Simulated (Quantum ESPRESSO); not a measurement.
AgRh: geometry relaxation (part 2 of 2)

AgRh (P-6m2, 2 atoms in the cell); Kohn-Sham DFT of a periodic cell, PBEsol, GBRV 1.5 PBEsol, no spin polarisation (Quantum ESPRESSO 7.5); cutoff 761.92 eV, 9×9×5 k-mesh, fermi-dirac of 0.05 eV. The structure derives from a Materials Project entry.

Geometry of the input (Å; fractional positions):
```
2.7776  0.0000  0.0000
-1.3888  2.4055  0.0000
0.0000  0.0000  4.7124
Ag 0.0000  0.0000  0.5000
Rh 0.6667  0.3333  0.0000
```

### Log, continued
```
   -73.5159 -37.0039 -36.9419 -36.9244 -27.8025 -27.7662 -27.6261  11.8319
    12.6988  13.5406  13.8787  14.0200  14.3705  14.7479  15.8071  16.4158
    16.4887  17.9529  18.0967  28.9956  32.5576  34.9611  35.3879  37.2108
    38.0258

          k = 0.0000 0.2566 0.0000 (  1505 PWs)   bands (ev):

   -73.5098 -37.0006 -36.9974 -36.9391 -27.9229 -27.7952 -27.6074  11.8985
    12.7019  13.5448  13.7441  14.4905  14.5924  15.1036  16.0847  16.0871
    17.0673  17.9963  22.0367  23.8413  30.8295  34.4837  35.6866  36.3767
    37.1484

          k = 0.0000 0.2566 0.1179 (  1496 PWs)   bands (ev):

   -73.5098 -37.0007 -36.9971 -36.9391 -27.9228 -27.7953 -27.6081  12.0723
    12.7842  13.5228  13.7587  14.4571  14.6490  14.8887  15.9085  16.4191
    17.0939  17.9235  20.2007  26.2228  31.1081  34.7240  34.9197  35.6841
    37.4454

          k = 0.0000 0.2566 0.2358 (  1504 PWs)   bands (ev):

   -73.5099 -37.0008 -36.9968 -36.9391 -27.9226 -27.7954 -27.6093  12.4222
    12.9295  13.4336  13.8630  14.4400  14.4796  14.7007  15.7956  16.9699
    17.1681  17.7773  18.4393  29.6434  31.8230  33.1475  33.5475  36.1216
    36.8271

          k = 0.0000 0.3849 0.0000 (  1509 PWs)   bands (ev):

   -73.5029 -37.0670 -36.9887 -36.9558 -28.0579 -27.8282 -27.5896  12.1798
    12.9998  13.0505  14.3887  14.4458  15.0935  15.2081  15.5745  17.3078
    17.9386  18.0672  24.2516  24.3441  26.9212  32.2376  33.1036  34.0948
    36.2235

          k = 0.0000 0.3849 0.1179 (  1510 PWs)   bands (ev):

   -73.5029 -37.0671 -36.9887 -36.9558 -28.0576 -27.8283 -27.5898  12.1927
    12.7356  13.3994  14.2668  14.4623  14.9678  15.1985  16.1670  17.2537
    17.7721  18.1081  21.5505  26.9785  27.5373  31.7531  32.7800  34.8474
    36.6892

          k = 0.0000 0.3849 0.2358 (  1501 PWs)   bands (ev):

   -73.5029 -37.0672 -36.9886 -36.9558 -28.0572 -27.8284 -27.5901  12.2628
    12.6104  13.3739  14.2424  14.6007  15.0560  15.1708  16.8968  17.5509
    17.5609  18.1216  19.2391  27.8783  29.5006  31.2885  33.8540  34.2288
    36.4971

          k = 0.0000 0.5132 0.0000 (  1514 PWs)   bands (ev):

   -73.4984 -37.1101 -36.9831 -36.9667 -28.1449 -27.8497 -27.5780  11.9816
    12.6659  13.1079  14.2607  14.8101  15.3027  15.7300  16.0590  17.8992
    18.8355  19.0965  22.7775  26.1412  26.4060  30.5936  30.8724  30.9912
    35.2984

          k = 0.0000 0.5132 0.1179 (  1502 PWs)   bands (ev):

   -73.4984 -37.1102 -36.9831 -36.9666 -28.1445 -27.8497 -27.5778  11.9894
    12.4630  13.4177  14.1870  14.3559  15.5249  15.7261  16.8484  17.7090
    18.8407  18.9466  21.9993  25.2149  27.1192  30.5499  31.4673  32.4605
    35.7427

          k = 0.0000 0.5132 0.2358 (  1501 PWs)   bands (ev):

   -73.4984 -37.1104 -36.9832 -36.9666 -28.1440 -27.8498 -27.5776  12.0297
    12.3513  13.3005  13.9779  14.5326  15.7156  15.9854  17.3926  17.6875
    18.8458  18.9898  20.4257  25.0777  26.5626  32.3295  33.0230  33.4707
    35.2442

          k = 0.1111 0.1925 0.0000 (  1509 PWs)   bands (ev):

   -73.5117 -36.9997 -36.9809 -36.9368 -27.8824 -27.7907 -27.6121  11.6588
    12.7012  13.3177  13.9875  14.3894  14.6006  15.2715  15.6529  16.3061
    16.9243  17.9706  21.4549  23.7896  32.8619  33.1335  36.6214  37.0950
    37.8955

          k = 0.1111 0.1925 0.1179 (  1492 PWs)   bands (ev):

   -73.5117 -36.9994 -36.9809 -36.9367 -27.8823 -27.7908 -27.6130  11.8961
    12.7808  13.3209  13.9038  14.3680  14.6286  15.0527  15.6251  16.4393
    16.9695  17.9116  19.8570  26.0227  33.0479  33.4129  35.7175  36.0343
    37.9390

          k = 0.1111 0.1925 0.2358 (  1498 PWs)   bands (ev):

   -73.5117 -36.9989 -36.9810 -36.9367 -27.8822 -27.7908 -27.6144  12.4107
    12.9703  13.2991  13.7368  14.3559  14.4958  14.6938  15.5861  16.8143
    17.0516  17.7949  18.3390  29.4816  33.0221  33.6938  34.2407  34.7661
    35.8602

          k = 0.1111 0.3208 0.0000 (  1505 PWs)   bands (ev):

   -73.5052 -37.0386 -36.9916 -36.9572 -28.0001 -27.8317 -27.5954  12.4990
    12.9573  13.3307  13.5092  14.3297  15.0666  15.3725  15.8441  16.2159
    17.8405  18.0145  23.5892  24.1668  28.8950  31.1810  34.3790  36.1617
    36.4004

          k = 0.1111 0.3208 0.1179 (  1504 PWs)   bands (ev):

   -73.5052 -37.0387 -36.9914 -36.9572 -27.9999 -27.8318 -27.5958  12.5313
    12.9529  13.3497  13.6035  14.4053  14.9461  15.3617  15.8159  16.4598
    17.7046  18.0794  21.1824  26.9319  29.2597  31.5477  33.3649  35.2551
    36.9450

          k = 0.1111 0.3208 0.2358 (  1502 PWs)   bands (ev):

   -73.5052 -37.0388 -36.9912 -36.9572 -27.9996 -27.8318 -27.5964  12.6537
    12.8642  13.3809  13.7986  14.4917  14.7394  15.3305  15.7987  17.2470
    17.5431  18.1484  19.0361  29.7368  30.5688  31.8782  32.5483  33.9793
    34.1802

          k = 0.1111 0.4491 0.0000 (  1511 PWs)   bands (ev):

   -73.4994 -37.0889 -36.9844 -36.9754 -28.1018 -27.8682 -27.5807  12.3053
    12.8438  13.2470  14.1308  14.4618  15.0749  15.5163  16.3435  17.3994
    17.7327  19.2303  24.3780  25.8625  25.9375  29.6282  32.1289  32.3749
    35.0714

          k = 0.1111 0.4491 0.1179 (  1512 PWs)   bands (ev):

   -73.4994 -37.0890 -36.9844 -36.9754 -28.1016 -27.8682 -27.5806  12.3069
    12.6919  13.4576  14.1047  14.3718  14.8865  15.8706  16.6894  17.2971
    17.5953  19.2591  22.5594  25.7917  27.9968  30.0222  30.8436  33.7680
    34.7616

          k = 0.1111 0.4491 0.2358 (  1502 PWs)   bands (ev):

   -73.4994 -37.0891 -36.9845 -36.9754 -28.1011 -27.8683 -27.5806  12.3539
    12.5711  13.3591  14.2426  14.4329  14.8035  16.0590  17.0189  17.2826
    17.8438  19.2912  20.5392  26.4197  28.1184  31.2507  32.0347  33.0747
    34.2999

          k = 0.1111 0.5774 0.0000 (  1506 PWs)   bands (ev):

   -73.4972 -37.1086 -36.9827 -36.9815 -28.1417 -27.8825 -27.5749  12.1786
    12.6694  13.2727  14.0624  14.8443  15.1893  15.3908  16.8269  17.6918
    18.1795  20.4914  22.1997  26.9096  27.2938  28.9176  30.0998  30.7017
    34.5967

          k = 0.1111 0.5774 0.1179 (  1504 PWs)   bands (ev):

   -73.4972 -37.1087 -36.9826 -36.9816 -28.1414 -27.8826 -27.5747  12.1809
    12.5451  13.5041  14.0659  14.3439  15.2015  15.8637  17.1775  17.5202
    18.0965  20.5021  21.9330  25.9658  26.5807  29.4964  31.5333  31.7015
    33.9920

          k = 0.1111 0.5774 0.2358 (  1515 PWs)   bands (ev):

   -73.4972 -37.1089 -36.9826 -36.9818 -28.1409 -27.8826 -27.5743  12.2254
    12.4560  13.3380  14.1151  14.3662  15.2455  16.2094  17.1241  17.7244
    18.1131  20.4226  21.5368  24.8375  25.9855  30.7855  32.5578  33.1878
    33.6763

          k = 0.2222 0.3849 0.0000 (  1498 PWs)   bands (ev):

   -73.4998 -37.0709 -36.9885 -36.9849 -28.0651 -27.8956 -27.5818  12.8784
    12.9951  13.3849  13.5705  13.9686  15.3382  15.7041  16.3881  16.5395
    17.5434  19.3201  25.1752  25.7091  27.0875  27.4902  33.3178  34.2582
    34.4082

          k = 0.2222 0.3849 0.1179 (  1501 PWs)   bands (ev):

   -73.4998 -37.0710 -36.9886 -36.9849 -28.0649 -27.8956 -27.5818  12.8001
    13.0367  13.3590  13.5582  14.1459  15.2039  15.8148  16.3834  16.6939
    17.4679  19.3857  22.7701  27.4614  27.7740  28.4616  32.2276  32.2807
    36.1597

          k = 0.2222 0.3849 0.2358 (  1498 PWs)   bands (ev):

   -73.4998 -37.0711 -36.9886 -36.9850 -28.0645 -27.8956 -27.5817  12.7263
    12.9500  13.4655  13.7332  14.1427  15.1029  15.8814  16.1205  17.1426
    17.7902  19.4452  20.7214  28.4741  28.7067  30.2274  30.5139  32.0958
    34.8539

          k = 0.2222 0.5132 0.0000 (  1492 PWs)   bands (ev):

   -73.4964 -37.0863 -37.0146 -36.9805 -28.0959 -27.9486 -27.5728  12.7856
    12.8150  13.5312  13.7595  14.0645  15.4859  15.6065  16.9533  17.3129
    17.3294  20.9151  23.6984  26.2370  27.3875  27.9369  31.2112  31.5246
    33.1681

          k = 0.2222 0.5132 0.1179 (  1500 PWs)   bands (ev):

   -73.4964 -37.0864 -37.0146 -36.9807 -28.0957 -27.9486 -27.5726  12.6975
    12.9403  13.5153  13.6933  14.1485  15.1583  16.0542  16.7707  17.1057
    17.5793  21.0755  23.5695  25.8401  26.7280  28.3813  30.8969  31.7121
    33.5581

          k = 0.2222 0.5132 0.2358 (  1503 PWs)   bands (ev):

   -73.4964 -37.0865 -37.0147 -36.9809 -28.0953 -27.9485 -27.5721  12.7046
    12.9346  13.4313  13.7825  14.2363  15.0280  16.1789  16.5326  16.9859
    17.9834  21.3522  22.8613  25.5914  27.1213  27.7930  29.6346  33.6086
    35.1684

          k = 0.3333 0.5774 0.0000 (  1500 PWs)   bands (ev):

   -73.4952 -37.0580 -37.0574 -36.9791 -28.0380 -28.0362 -27.5697  12.8600
    13.2810  13.5710  13.5898  13.6656  15.6733  15.9954  16.6254  17.1137
    17.4369  23.0867  23.2785  23.5146  29.4414  30.0520  30.3443  30.9394
    31.0212

          k = 0.3333 0.5774 0.1179 (  1488 PWs)   bands (ev):

   -73.4952 -37.0581 -37.0574 -36.9792 -28.0376 -28.0363 -27.5694  12.9938
    13.1794  13.5930  13.6129  13.6154  15.6508  15.9727  16.6985  16.7723
    17.6266  23.4851  23.6056  23.6346  28.2028  28.3253  28.3739  33.2760
    33.3562

          k = 0.3333 0.5774 0.2358 (  1485 PWs)   bands (ev):

   -73.4952 -37.0583 -37.0573 -36.9794 -28.0370 -28.0365 -27.5688  13.0505
    13.2794  13.5297  13.5650  13.6583  15.6327  15.9398  16.2290  16.7929
    17.9476  23.4192  24.4995  24.8373  26.4331  26.8279  26.9347  35.6215
    36.0894

     the Fermi energy is    17.9855 ev

!    total energy              =    -466.67004052 Ry
     estimated scf accuracy    <          5.5E-11 Ry
     smearing contrib. (-TS)   =      -0.00227902 Ry
     internal energy E=F+TS    =    -466.66776150 Ry

     The total energy is F=E-TS. E is the sum of the following terms:
     one-electron contribution =    -153.36106219 Ry
     hartree contribution      =      99.23436545 Ry
     xc contribution           =     -58.42632792 Ry
     ewald contribution        =    -354.11473685 Ry

     convergence has been achieved in  13 iterations

     negative rho (up, down):  5.417E-02 0.000E+00

     Forces acting on atoms (cartesian axes, Ry/au):

     atom    1 type  1   force =    -0.00000000   -0.00000000    0.00000000
     atom    2 type  2   force =     0.00000000    0.00000000    0.00000000

     Total force =     0.000000     Total SCF correction =     0.000000

     Computing stress (Cartesian axis) and pressure

     negative rho (up, down):  5.417E-02 0.000E+00
          total   stress  (Ry/bohr**3)                   (kbar)     P=      -79.34
  -0.00062299  -0.00000000   0.00000000          -91.64       -0.00        0.00
  -0.00000000  -0.00062299   0.00000000           -0.00      -91.64        0.00
   0.00000000   0.00000000  -0.00037214            0.00        0.00      -54.74

     BFGS Geometry Optimization
     Energy error            =      5.1E-50 Ry
     Gradient error          =      1.4E-25 Ry/Bohr

     bfgs converged in   1 scf cycles and   0 bfgs steps
     (criteria: energy <  1.0E-05 Ry, force <  4.0E-04 Ry/Bohr)

     End of BFGS Geometry Optimization

     Final energy             =    -466.6700405212 Ry
Begin final coordinates

ATOMIC_POSITIONS (crystal)
Ag               0.0000000000        0.0000000000        0.5000000000
Rh               0.6666666667        0.3333333333        0.0000000000
End final coordinates

=------------------------------------------------------------------------------=
   JOB DONE.
=------------------------------------------------------------------------------=
```

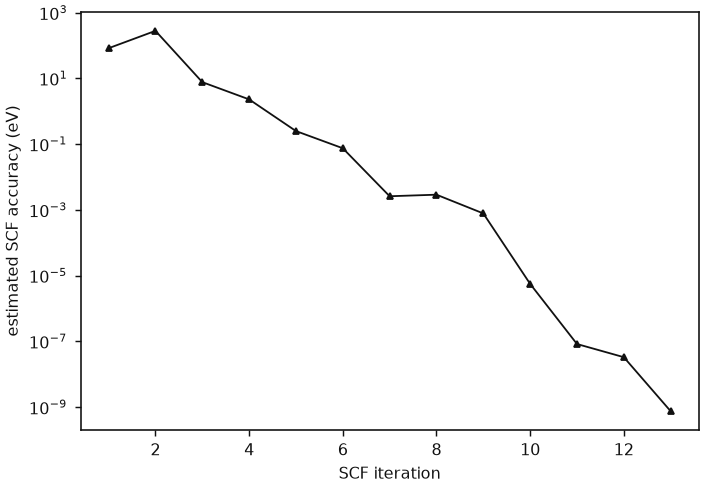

*Convergence of the self-consistent field: estimated SCF accuracy against the iteration.*

The field takes 13 iterations in all.

### Summary

- outcome: converged
- space group (tolerance 0.01 Å): P-6m2 (187)
- electrons treated: 34
- free energy: −6349.3694 eV
- Fermi energy: 17.986 eV
- gap on the k-point mesh: none (metallic)
- pressure: −7.93 GPa
- final volume: 31.49 Å³
- largest force (length of the vector): under 0.001 eV/Å
- wall time: 20 s (CPU time 37 s)
- peak memory: 0.3 GiB

Notes on the run: negative rho. The cell is under a tension of 7.9 GPa at this level, so it is not at its equilibrium volume.

Hardware: 2 MPI ranks of AMD EPYC 7R43 (Zen 3). The host was shared with other jobs.
